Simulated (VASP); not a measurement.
Ti₃Sn (space group Pm-3m, No. 221): the end point of a relaxation with VASP Kohn-Sham DFT of a periodic cell, TPSS, VASP PAW PBE potentials, recommended (VASP).

```yaml
crystal:
  lattice:
    - [4.13650, 0.00000, 0.00000]
    - [0.00000, 4.13650, 0.00000]
    - [0.00000, 0.00000, 4.13650]
  atoms:
    - { symbol: Sn, position: [0.00000, 0.00000, 0.00000] }
    - { symbol: Ti, position: [0.00000, 0.50000, 0.50000] }
    - { symbol: Ti, position: [0.50000, 0.00000, 0.50000] }
    - { symbol: Ti, position: [0.50000, 0.50000, 0.00000] }
```

Bonds are taken as Sn–Ti below 3.3 Å and Ti–Ti below 3.3 Å; no other contact counts. Atoms with one bond or none are removed and atoms with two bonds are replaced by edges, until no such atom is left.

Derive the underlying net.

The result is a uninodal 12-connected, three-periodic net: Sn and Ti are 12-connected nodes. It is the fcu net, known from cubic close packing. It is a single net, without interpenetration.

```tsv
node	links	point symbol	coordination sequence
Sn and Ti	12	3²⁴·4³⁶·5⁶	12 42 92 162 252 362 492 642
```

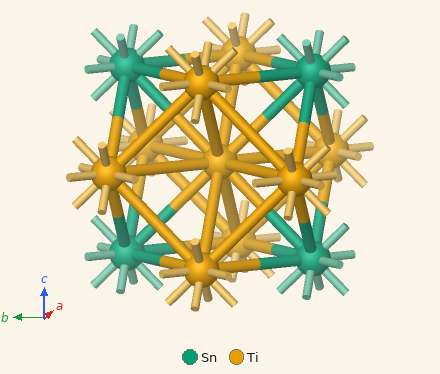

Nodes are coloured by element. Short stubs are edges that leave the cut-out.

Timing: the TPSS cell relaxation behind this (4 atoms in its input) needed 11 min (wall time) on one MPI rank of Intel Xeon Platinum 8488C (Sapphire Rapids). Launch command: `mpirun -np 1 vasp_std > vasp.out`. The host was shared, so the time is rough.
